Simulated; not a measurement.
Geometry relaxation of Ta$_{7}$CrO$_{20}$ (part 4 of 5)

The same run, continued: Ta$_{7}$CrO$_{20}$ (defect cell, 28 atoms in the cell); DFT PBEsol, scalar-relativistic, plane waves, PAW, spin-polarised; cutoff 420 eV, 2×2×2 k-mesh, Gaussian smearing of 0.01 eV, collinear spins. The structure derives from a Materials Project entry. It belongs to a series of runs on one base structure; here: Cr on a Ta site (m), charge +0, atoms relaxed at the host's cell.

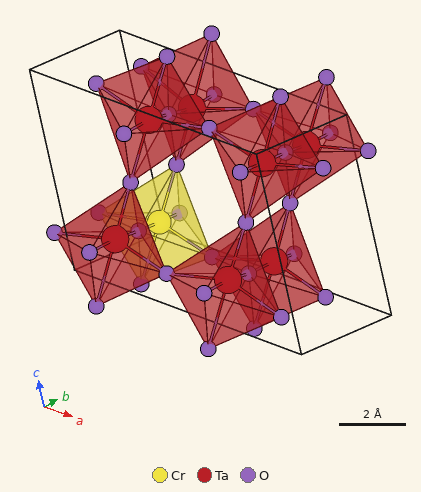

The geometry at step 10 of the log (polyhedral view of the cell of the calculation, seen slightly off an axis; polyhedra are completed across the faces of the cell).

### Trajectory as extended XYZ, continued
```
28
Lattice="-7.6788 0.0000 0.0548 0.0000 7.7196 0.0000 1.8645 -3.8598 -6.5173" Properties=species:S:1:pos:R:3:forces:R:3 step=6 energy=-83235.62089
Cr   -0.9734    3.8598   -1.3027   -0.0880   0.0000   0.3495
Ta   -0.9804    0.0000   -1.3520   -0.0619   0.0000   0.0463
Ta   -4.8309    3.8598   -1.3418    0.0634   0.0000   0.0486
Ta   -4.7963    0.0000   -1.3633    0.0247   0.0000  -0.0036
Ta   -0.9901    0.0000   -5.2397   -0.0874   0.0000  -0.0528
Ta   -1.0152    3.8598   -5.0064   -0.0554   0.0000  -0.0447
Ta   -4.8577    0.0000   -5.1865    0.0899   0.0000  -0.0405
Ta   -4.8342    3.8598   -5.1337    0.0199   0.0000   0.0104
O    -0.9717    5.6012   -1.2716    0.0126   0.2242  -0.0212
O    -0.9717    2.1185   -1.2716    0.0126  -0.2242  -0.0212
O    -4.7856    5.8037   -1.2352   -0.0024  -0.0378  -0.0439
O    -4.7856    1.9160   -1.2352   -0.0024   0.0378  -0.0439
O    -0.9796   -1.9212   -5.0875    0.0264   0.0611  -0.0251
O    -0.9796    1.9212   -5.0875    0.0264  -0.0611  -0.0251
O    -4.8667   -1.9376   -5.2227   -0.0058   0.0349   0.0293
O    -4.8667    1.9376   -5.2227   -0.0058  -0.0349   0.0293
O    -2.8549    0.0000   -0.8884    0.0346   0.0000  -0.0066
O    -2.8961    3.8598   -0.7976    0.0362   0.0000  -0.0748
O    -6.7497    0.0000   -0.8427   -0.0341   0.0000   0.0227
O    -6.7178    3.8598   -0.8221    0.0200   0.0000  -0.1528
O     0.8897    3.8598   -5.6989    0.0820   0.0000   0.1038
O     0.9140    0.0000   -5.7209   -0.0032   0.0000  -0.1104
O    -2.9094    3.8598   -5.6425   -0.0264   0.0000   0.0698
O    -2.9270    0.0000   -5.6494   -0.0965   0.0000   0.0000
O    -1.0308    3.8598   -3.1639    0.0681   0.0000   0.0630
O    -0.9678    0.0000   -3.1964   -0.0168   0.0000  -0.0385
O    -4.8134    3.8598   -3.2389   -0.0387   0.0000   0.0055
O    -4.8503    0.0000   -3.2539    0.0082   0.0000  -0.0730
28
Lattice="-7.6788 0.0000 0.0548 0.0000 7.7196 0.0000 1.8645 -3.8598 -6.5173" Properties=species:S:1:pos:R:3:forces:R:3 step=7 energy=-83235.61988 accepted=F
Cr   -0.9796    3.8598   -1.2776   -0.0462   0.0000   0.2517
Ta   -0.9805    0.0000   -1.3383   -0.1406   0.0000   0.0517
Ta   -4.8384    3.8598   -1.3378    0.0304   0.0000  -0.0997
Ta   -4.7889    0.0000   -1.3532    0.0222   0.0000  -0.1730
Ta   -1.0115    0.0000   -5.2299    0.0849   0.0000  -0.0454
Ta   -1.0060    3.8598   -4.9866    0.1278   0.0000  -0.0671
Ta   -4.8713    0.0000   -5.1780    0.0110   0.0000  -0.0110
Ta   -4.8250    3.8598   -5.1294   -0.1639   0.0000   0.1108
O    -0.9729    5.6071   -1.2624    0.0002   0.1199   0.0167
O    -0.9729    2.1125   -1.2624    0.0002  -0.1199   0.0167
O    -4.7564    5.8029   -1.3068   -0.0102   0.0068   0.0866
O    -4.7564    1.9167   -1.3068   -0.0102  -0.0068   0.0866
O    -0.9732   -1.9185   -5.0791   -0.0347  -0.0231  -0.0002
O    -0.9732    1.9185   -5.0791   -0.0347   0.0231  -0.0002
O    -4.8881   -1.9370   -5.2479    0.0710   0.0211   0.0084
O    -4.8881    1.9370   -5.2479    0.0710  -0.0211   0.0084
O    -2.8513    0.0000   -0.8473   -0.0113   0.0000  -0.0947
O    -2.8984    3.8598   -0.7837    0.0219   0.0000  -0.0759
O    -6.7414    0.0000   -0.8486    0.0271   0.0000   0.0152
O    -6.7189    3.8598   -0.8401    0.0084   0.0000  -0.0384
O     0.8948    3.8598   -5.6843    0.0220   0.0000   0.0821
O     0.9017    0.0000   -5.7144    0.0003   0.0000  -0.1105
O    -2.9060    3.8598   -5.6342    0.0233   0.0000  -0.0366
O    -2.9413    0.0000   -5.6629   -0.0120   0.0000  -0.0117
O    -0.9998    3.8598   -3.1431   -0.0483   0.0000  -0.1021
O    -1.0085    0.0000   -3.1844    0.0109   0.0000  -0.0448
O    -4.8146    3.8598   -3.2455   -0.0109   0.0000   0.0456
O    -4.8333    0.0000   -3.2638   -0.0097   0.0000   0.1301
28
Lattice="-7.6788 0.0000 0.0548 0.0000 7.7196 0.0000 1.8645 -3.8598 -6.5173" Properties=species:S:1:pos:R:3:forces:R:3 step=8 energy=-83235.63178
Cr   -0.9775    3.8598   -1.2844   -0.0003   0.0000   0.2066
Ta   -0.9882    0.0000   -1.3418    0.0503   0.0000  -0.1834
Ta   -4.8316    3.8598   -1.3399   -0.0383   0.0000   0.0423
Ta   -4.7977    0.0000   -1.3639   -0.0755   0.0000   0.0339
Ta   -0.9982    0.0000   -5.2423   -0.0569   0.0000   0.0849
Ta   -1.0065    3.8598   -4.9960   -0.1130   0.0000   0.0713
Ta   -4.8610    0.0000   -5.1859    0.0583   0.0000  -0.0308
Ta   -4.8311    3.8598   -5.1213    0.0684   0.0000  -0.1601
O    -0.9737    5.6113   -1.2618   -0.0014   0.0329  -0.0057
O    -0.9737    2.1083   -1.2618   -0.0014  -0.0329  -0.0057
O    -4.7734    5.8039   -1.2702    0.0004  -0.0306   0.0306
O    -4.7734    1.9157   -1.2702    0.0004   0.0306   0.0306
O    -0.9762   -1.9189   -5.0908    0.0030  -0.0011  -0.0096
O    -0.9762    1.9189   -5.0908    0.0030   0.0011  -0.0096
O    -4.8698   -1.9355   -5.2303    0.0122   0.0078   0.0134
O    -4.8698    1.9355   -5.2303    0.0122  -0.0078   0.0134
O    -2.8596    0.0000   -0.8715    0.0786   0.0000   0.0173
O    -2.8954    3.8598   -0.8011    0.0695   0.0000  -0.0044
O    -6.7502    0.0000   -0.8392    0.0103   0.0000  -0.0150
O    -6.7170    3.8598   -0.8404   -0.0506   0.0000  -0.0136
O     0.8964    3.8598   -5.6761   -0.0334   0.0000  -0.0162
O     0.9097    0.0000   -5.7254    0.0217   0.0000  -0.0997
O    -2.9074    3.8598   -5.6343   -0.0002   0.0000   0.0343
O    -2.9339    0.0000   -5.6637   -0.0072   0.0000   0.0230
O    -1.0119    3.8598   -3.1495    0.0059   0.0000  -0.1161
O    -0.9927    0.0000   -3.1943    0.0048   0.0000   0.0942
O    -4.8170    3.8598   -3.2375   -0.0103   0.0000  -0.0087
O    -4.8421    0.0000   -3.2608   -0.0106   0.0000  -0.0172
28
Lattice="-7.6788 0.0000 0.0548 0.0000 7.7196 0.0000 1.8645 -3.8598 -6.5173" Properties=species:S:1:pos:R:3:forces:R:3 step=9 energy=-83235.63527
Cr   -0.9799    3.8598   -1.2574   -0.0458   0.0000  -0.0032
Ta   -0.9862    0.0000   -1.3582   -0.0906   0.0000   0.1840
Ta   -4.8370    3.8598   -1.3461    0.0097   0.0000  -0.0443
Ta   -4.7980    0.0000   -1.3659    0.0580   0.0000   0.0341
Ta   -0.9986    0.0000   -5.2498   -0.1152   0.0000   0.0650
Ta   -1.0149    3.8598   -4.9797    0.0333   0.0000  -0.0258
Ta   -4.8585    0.0000   -5.1903    0.0852   0.0000  -0.0318
Ta   -4.8384    3.8598   -5.1360   -0.0547   0.0000   0.0404
O    -0.9710    5.6105   -1.2634    0.0126   0.1257  -0.0590
O    -0.9710    2.1091   -1.2634    0.0126  -0.1257  -0.0590
O    -4.7719    5.8015   -1.2474    0.0012   0.0314  -0.0047
O    -4.7719    1.9182   -1.2474    0.0012  -0.0314  -0.0047
O    -0.9649   -1.9160   -5.0897    0.0232   0.0264  -0.0353
O    -0.9649    1.9160   -5.0897    0.0232  -0.0264  -0.0353
O    -4.8691   -1.9328   -5.2221    0.0000   0.0136   0.0095
O    -4.8691    1.9328   -5.2221    0.0000  -0.0136   0.0095
O    -2.8557    0.0000   -0.8871    0.0082   0.0000  -0.0720
O    -2.8889    3.8598   -0.7995   -0.1532   0.0000  -0.0739
O    -6.7479    0.0000   -0.8409    0.0119   0.0000   0.0258
O    -6.7198    3.8598   -0.8388    0.1421   0.0000  -0.0077
O     0.8920    3.8598   -5.6788    0.0080   0.0000  -0.0220
O     0.9132    0.0000   -5.7723    0.0368   0.0000   0.2202
O    -2.9086    3.8598   -5.6210    0.0213   0.0000  -0.0494
O    -2.9334    0.0000   -5.6575    0.0040   0.0000   0.0152
O    -1.0163    3.8598   -3.1471   -0.0196   0.0000  -0.0894
O    -0.9757    0.0000   -3.2013   -0.0027   0.0000  -0.0495
O    -4.8318    3.8598   -3.2429   -0.0028   0.0000   0.0609
O    -4.8609    0.0000   -3.2596   -0.0080   0.0000   0.0028
28
Lattice="-7.6788 0.0000 0.0548 0.0000 7.7196 0.0000 1.8645 -3.8598 -6.5173" Properties=species:S:1:pos:R:3:forces:R:3 step=10 energy=-83235.64061
Cr   -0.9813    3.8598   -1.2623   -0.0621   0.0000   0.0640
Ta   -0.9860    0.0000   -1.3533   -0.0073   0.0000   0.0992
Ta   -4.8363    3.8598   -1.3449    0.0330   0.0000  -0.0867
Ta   -4.7968    0.0000   -1.3638    0.0064   0.0000  -0.0261
Ta   -1.0025    0.0000   -5.2433    0.0404   0.0000   0.0370
Ta   -1.0157    3.8598   -4.9893    0.0142   0.0000   0.0759
Ta   -4.8529    0.0000   -5.1897   -0.0825   0.0000   0.0247
Ta   -4.8377    3.8598   -5.1345   -0.0435   0.0000   0.0304
O    -0.9722    5.6157   -1.2663    0.0168  -0.0585  -0.0294
O    -0.9722    2.1040   -1.2663    0.0168   0.0585  -0.0294
O    -4.7743    5.8022   -1.2450    0.0009   0.0201  -0.0045
O    -4.7743    1.9174   -1.2450    0.0009  -0.0201  -0.0045
O    -0.9667   -1.9162   -5.0964    0.0174  -0.0064  -0.0293
O    -0.9667    1.9162   -5.0964    0.0174   0.0064  -0.0293
O    -4.8649   -1.9326   -5.2197    0.0013  -0.0397   0.0080
O    -4.8649    1.9326   -5.2197    0.0013   0.0397   0.0080
O    -2.8541    0.0000   -0.8900   -0.0517   0.0000  -0.0091
O    -2.8948    3.8598   -0.8025    0.0218   0.0000  -0.0182
O    -6.7473    0.0000   -0.8377    0.0055   0.0000   0.0208
O    -6.7174    3.8598   -0.8382    0.0047   0.0000   0.0076
O     0.8921    3.8598   -5.6814    0.0348   0.0000  -0.0024
O     0.9138    0.0000   -5.7549   -0.0015   0.0000   0.0297
O    -2.9088    3.8598   -5.6273    0.0157   0.0000  -0.0179
O    -2.9325    0.0000   -5.6565    0.0172   0.0000   0.0207
O    -1.0200    3.8598   -3.1543   -0.0083   0.0000  -0.0222
O    -0.9774    0.0000   -3.1981   -0.0083   0.0000  -0.1141
O    -4.8311    3.8598   -3.2403   -0.0046   0.0000  -0.0048
O    -4.8567    0.0000   -3.2584    0.0034   0.0000   0.0017
28
Lattice="-7.6788 0.0000 0.0548 0.0000 7.7196 0.0000 1.8645 -3.8598 -6.5173" Properties=species:S:1:pos:R:3:forces:R:3 step=11 energy=-83235.64627
Cr   -1.0033    3.8598   -1.2384   -0.0562   0.0000  -0.0918
Ta   -0.9855    0.0000   -1.3520   -0.0012   0.0000   0.0863
Ta   -4.8417    3.8598   -1.3446    0.0033   0.0000  -0.0785
Ta   -4.7960    0.0000   -1.3622   -0.0365   0.0000  -0.0291
Ta   -1.0075    0.0000   -5.2316   -0.0049   0.0000   0.0441
Ta   -1.0225    3.8598   -4.9830   -0.0112   0.0000   0.0721
Ta   -4.8557    0.0000   -5.1860    0.0115   0.0000  -0.0095
Ta   -4.8435    3.8598   -5.1342   -0.0287   0.0000   0.0354
O    -0.9698    5.6164   -1.2696    0.0345  -0.0783  -0.0233
O    -0.9698    2.1033   -1.2696    0.0345   0.0783  -0.0233
O    -4.7624    5.8014   -1.2395   -0.0045   0.0261  -0.0056
O    -4.7624    1.9182   -1.2395   -0.0045  -0.0261  -0.0056
O    -0.9501   -1.9198   -5.1248    0.0272   0.0581  -0.0270
O    -0.9501    1.9198   -5.1248    0.0272  -0.0581  -0.0270
O    -4.8657   -1.9325   -5.2066    0.0132  -0.0188   0.0021
O    -4.8657    1.9325   -5.2066    0.0132   0.0188   0.0021
O    -2.8524    0.0000   -0.9132   -0.0182   0.0000   0.0273
O    -2.8906    3.8598   -0.8088    0.0678   0.0000   0.0682
O    -6.7448    0.0000   -0.8342    0.0017   0.0000   0.0120
O    -6.7114    3.8598   -0.8287   -0.0328   0.0000   0.0183
O     0.8943    3.8598   -5.6914   -0.0078   0.0000  -0.0044
O     0.9157    0.0000   -5.7561   -0.0730   0.0000  -0.0086
O    -2.9112    3.8598   -5.6257    0.0585   0.0000  -0.0104
O    -2.9294    0.0000   -5.6480    0.0360   0.0000   0.0363
O    -1.0390    3.8598   -3.1574   -0.0157   0.0000   0.0206
O    -0.9706    0.0000   -3.2059   -0.0098   0.0000  -0.0660
O    -4.8398    3.8598   -3.2380   -0.0220   0.0000  -0.0131
O    -4.8685    0.0000   -3.2550   -0.0017   0.0000  -0.0021
28
Lattice="-7.6788 0.0000 0.0548 0.0000 7.7196 0.0000 1.8645 -3.8598 -6.5173" Properties=species:S:1:pos:R:3:forces:R:3 step=12 energy=-83235.64858
Cr   -1.0332    3.8598   -1.2175   -0.0519   0.0000  -0.1513
Ta   -0.9892    0.0000   -1.3413   -0.0348   0.0000  -0.0570
Ta   -4.8490    3.8598   -1.3475    0.0105   0.0000   0.0489
Ta   -4.8016    0.0000   -1.3647   -0.0277   0.0000  -0.0072
Ta   -1.0118    0.0000   -5.2089    0.0459   0.0000   0.0277
Ta   -1.0304    3.8598   -4.9723   -0.0759   0.0000  -0.2003
Ta   -4.8550    0.0000   -5.1873   -0.0013   0.0000  -0.0518
Ta   -4.8489    3.8598   -5.1335    0.0337   0.0000  -0.0428
O    -0.9638    5.6134   -1.2805    0.0310   0.0111   0.0127
O    -0.9638    2.1062   -1.2805    0.0310  -0.0111   0.0127
O    -4.7533    5.8017   -1.2333   -0.0058  -0.0420  -0.0190
O    -4.7533    1.9179   -1.2333   -0.0058   0.0420  -0.0190
O    -0.9217   -1.9213   -5.1603   -0.0027  -0.0377   0.0446
O    -0.9217    1.9213   -5.1603   -0.0027   0.0377   0.0446
O    -4.8600   -1.9329   -5.1909    0.0266  -0.0044  -0.0029
O    -4.8600    1.9329   -5.1909    0.0266   0.0044  -0.0029
O    -2.8561    0.0000   -0.9364    0.0571   0.0000   0.0325
O    -2.8830    3.8598   -0.8094   -0.0131   0.0000   0.0432
O    -6.7456    0.0000   -0.8268    0.0602   0.0000   0.0027
O    -6.7060    3.8598   -0.8183    0.0564   0.0000   0.0300
O     0.8968    3.8598   -5.7006   -0.0117   0.0000  -0.0010
O     0.9156    0.0000   -5.7595   -0.0125   0.0000  -0.0171
O    -2.9083    3.8598   -5.6265    0.0044   0.0000   0.0442
O    -2.9197    0.0000   -5.6324   -0.0675   0.0000  -0.0082
O    -1.0702    3.8598   -3.1614   -0.0140   0.0000   0.1429
O    -0.9648    0.0000   -3.2095   -0.0168   0.0000   0.0567
O    -4.8545    3.8598   -3.2363   -0.0321   0.0000   0.0127
O    -4.8865    0.0000   -3.2552   -0.0071   0.0000   0.0244
28
Lattice="-7.6788 0.0000 0.0548 0.0000 7.7196 0.0000 1.8645 -3.8598 -6.5173" Properties=species:S:1:pos:R:3:forces:R:3 step=13 energy=-83235.65156
Cr   -1.0798    3.8598   -1.2511    0.1804   0.0000  -0.0071
Ta   -0.9970    0.0000   -1.3477   -0.0161   0.0000  -0.0220
Ta   -4.8874    3.8598   -1.3437    0.0508   0.0000   0.0888
Ta   -4.8112    0.0000   -1.3482    0.0868   0.0000   0.0689
Ta   -1.0051    0.0000   -5.2224    0.0041   0.0000   0.2538
Ta   -1.0553    3.8598   -4.9849   -0.0774   0.0000  -0.0854
Ta   -4.8578    0.0000   -5.1633   -0.1267   0.0000  -0.3005
Ta   -4.8736    3.8598   -5.1274   -0.0102   0.0000   0.0162
O    -0.9493    5.6163   -1.2841   -0.0341  -0.0324   0.0093
O    -0.9493    2.1034   -1.2841   -0.0341   0.0324   0.0093
O    -4.6880    5.7951   -1.2592   -0.0817   0.0672  -0.0558
O    -4.6880    1.9246   -1.2592   -0.0817  -0.0672  -0.0558
O    -0.9018   -1.9226   -5.1283    0.0081   0.0404   0.0029
O    -0.9018    1.9226   -5.1283    0.0081  -0.0404   0.0029
O    -4.7900   -1.9342   -5.2022    0.0350   0.0230   0.0030
O    -4.7900    1.9342   -5.2022    0.0350  -0.0230   0.0030
O    -2.8501    0.0000   -0.8972    0.0237   0.0000   0.0310
O    -2.8615    3.8598   -0.8015   -0.1685   0.0000   0.0098
O    -6.7394    0.0000   -0.8397    0.0313   0.0000   0.0661
O    -6.7102    3.8598   -0.8249    0.1236   0.0000   0.0199
O     0.9034    3.8598   -5.6885   -0.0292   0.0000  -0.0172
O     0.9277    0.0000   -5.7395    0.0478   0.0000  -0.0613
O    -2.9097    3.8598   -5.6438    0.0199   0.0000   0.0025
O    -2.9113    0.0000   -5.6517   -0.0223   0.0000   0.0031
O    -1.1700    3.8598   -3.1644    0.0520   0.0000   0.1061
O    -1.0085    0.0000   -3.2043    0.0083   0.0000  -0.0477
O    -4.9293    3.8598   -3.2367   -0.0268   0.0000  -0.0812
O    -4.9145    0.0000   -3.2468   -0.0070   0.0000   0.0380
28
Lattice="-7.6788 0.0000 0.0548 0.0000 7.7196 0.0000 1.8645 -3.8598 -6.5173" Properties=species:S:1:pos:R:3:forces:R:3 step=14 energy=-83235.65989
Cr   -1.0507    3.8598   -1.2485   -0.0864   0.0000   0.0250
Ta   -0.9938    0.0000   -1.3394    0.0034   0.0000  -0.0344
Ta   -4.8645    3.8598   -1.3474    0.0500   0.0000   0.0996
Ta   -4.8075    0.0000   -1.3599   -0.0255   0.0000  -0.0689
Ta   -1.0034    0.0000   -5.2101   -0.1235   0.0000  -0.0173
Ta   -1.0459    3.8598   -4.9835   -0.0700   0.0000   0.0181
Ta   -4.8606    0.0000   -5.1859    0.0117   0.0000  -0.0133
Ta   -4.8613    3.8598   -5.1307   -0.0172   0.0000  -0.0398
O    -0.9545    5.6130   -1.2767   -0.0020   0.0492   0.0055
O    -0.9545    2.1066   -1.2767   -0.0020  -0.0492   0.0055
O    -4.7231    5.8003   -1.2587    0.0005  -0.0316  -0.0192
O    -4.7231    1.9194   -1.2587    0.0005   0.0316  -0.0192
O    -0.9143   -1.9208   -5.1227    0.0189  -0.0278  -0.0038
O    -0.9143    1.9208   -5.1227    0.0189   0.0278  -0.0038
O    -4.8194   -1.9345   -5.2103    0.0347   0.0135  -0.0010
O    -4.8194    1.9345   -5.2103    0.0347  -0.0135  -0.0010
O    -2.8544    0.0000   -0.9005    0.0665   0.0000   0.0197
O    -2.8734    3.8598   -0.8000   -0.0262   0.0000  -0.0028
O    -6.7408    0.0000   -0.8314   -0.0291   0.0000  -0.0195
O    -6.7048    3.8598   -0.8279    0.0463   0.0000   0.0141
O     0.8978    3.8598   -5.6883   -0.0115   0.0000  -0.0379
O     0.9199    0.0000   -5.7447    0.0126   0.0000  -0.0610
O    -2.9093    3.8598   -5.6399    0.0487   0.0000   0.0461
O    -2.9159    0.0000   -5.6453    0.0475   0.0000  -0.0201
O    -1.1202    3.8598   -3.1572    0.0083   0.0000  -0.0249
O    -0.9937    0.0000   -3.1995    0.0018   0.0000   0.0593
O    -4.8948    3.8598   -3.2408   -0.0093   0.0000   0.0352
O    -4.8993    0.0000   -3.2582   -0.0019   0.0000   0.0605
```

The PBEsol relaxation behind this (28 atoms in its input) needed 3.2 min of wall time on 4 threads of Intel Xeon 6975P-C (Granite Rapids), with a peak memory of 1.8 GiB. Command: `dft run input.yaml --threads 4 --pin off --max-ram 10240MiB --backend cpu --events-out ev --progress --plain --runs-dir out`. The machine was shared, so the time is rough. The program was a development build.
